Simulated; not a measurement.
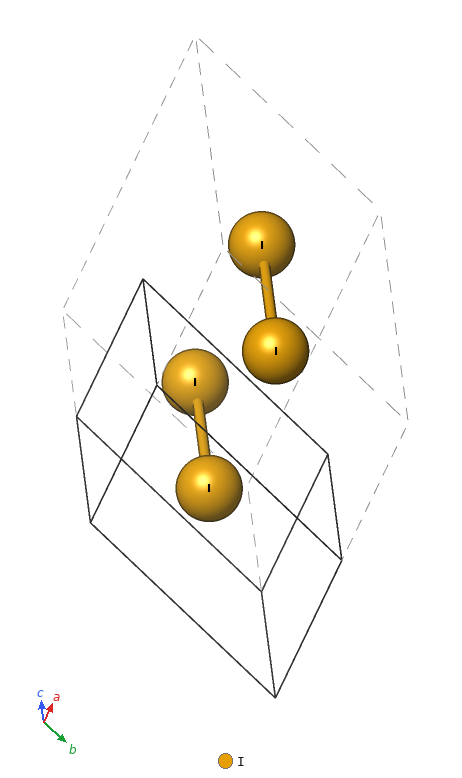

We look at a ball-and-stick model of the crystal from a general direction. The picture spans 2×1×2 cells, one simulation cell being drawn with solid lines.

Here is the input:
```yaml
crystal:
  lattice:
    - [2.5806862001, -3.6718938608, 0.0051020766]
    - [2.5806862001, 3.6718938608, 0.0051020766]
    - [-1.6431250227, 0.0, 2.4363672222]
  atoms:
    - { symbol: I, position: [0.5, 0.5, 0.5] }
basis:
  ecutwfc: 420
kpoints:
  mp_grid: { grid: [12, 12, 18] }
hamiltonian:
  xc: pbesol
scf:
  occupations: { method: gaussian, width: 0.1 }
output:
  forces: true
  stress: true
  eigenvalues: true
```

Level of theory and settings: unnamed code, DFT PBEsol, scalar-relativistic, plane waves, PAW, an energy cutoff of 420 eV, a 12×12×18 mesh of k-points, Gaussian smearing of 0.1 eV, no spin polarisation.

> What is the band gap, if any?

No gap: in this calculation bands cross the Fermi level.

> Give the pressure and its sign.

The computed pressure is -1.1 GPa (stretched: it would shrink).

The cell started as a structure listed in the Materials Project. The cell was then strained or its atoms displaced on purpose. A calculation with the program used it as input.

Timing: the PBEsol single point behind this took 17 s of wall time on one thread (processor not recorded). The program was a development build.
